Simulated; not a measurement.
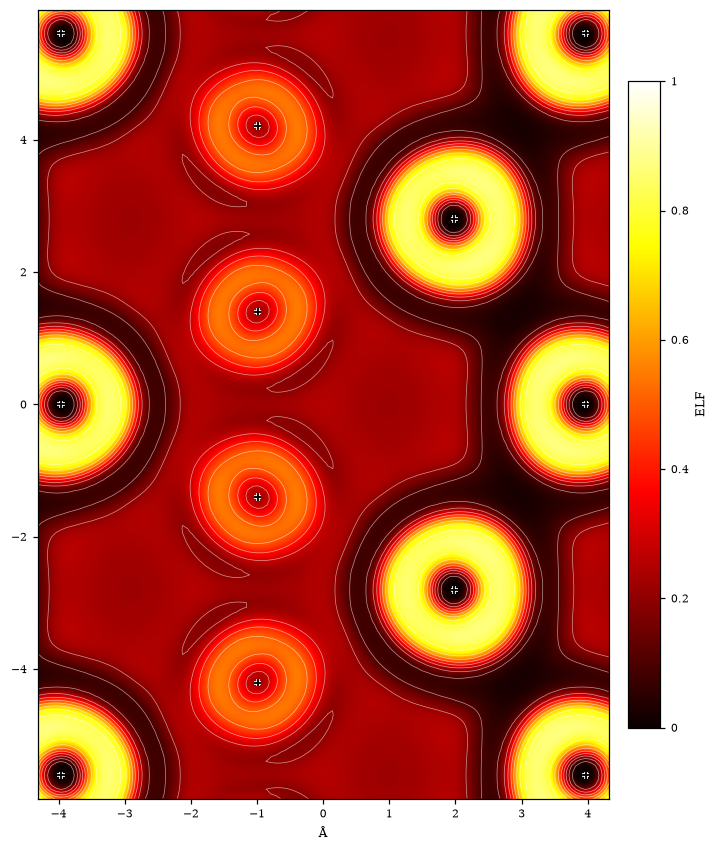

The ELF on a plane through atoms (crosses mark nuclei in the plane).

The calculation used DFT PBEsol, scalar-relativistic, plane waves, PAW.

Candidates:
A. SrPd2, a = 7.93 Å, b = 7.93 Å, c = 7.93 Å, α = 90.00°, β = 90.00°, γ = 90.00°. Space group Fd-3m; computed pressure about −5 GPa in this cell.
B. Na3N, a = 4.74 Å, b = 4.74 Å, c = 4.74 Å, α = 90.00°, β = 90.00°, γ = 90.00°. Space group Pm-3m.

Which candidate gave the map?

Answer. Candidate A: SrPd2 on the (101) plane of the conventional cell, which holds Sr and Pd. Pd–Pd (2.80 Å): the ELF is about 0.20 at the midpoint: no localised pair shows between them. Sr–Pd (3.29 Å): the ELF is about 0.15 at the midpoint (no localised pair shows between them).

Of two timed runs behind this (PBEsol single point; inputs of 4 to 6 atoms), the shorter took 51 s of wall time and the longer 78 s, on one thread of Arm Neoverse V1. The hosts were shared with other jobs. The program was a development build.
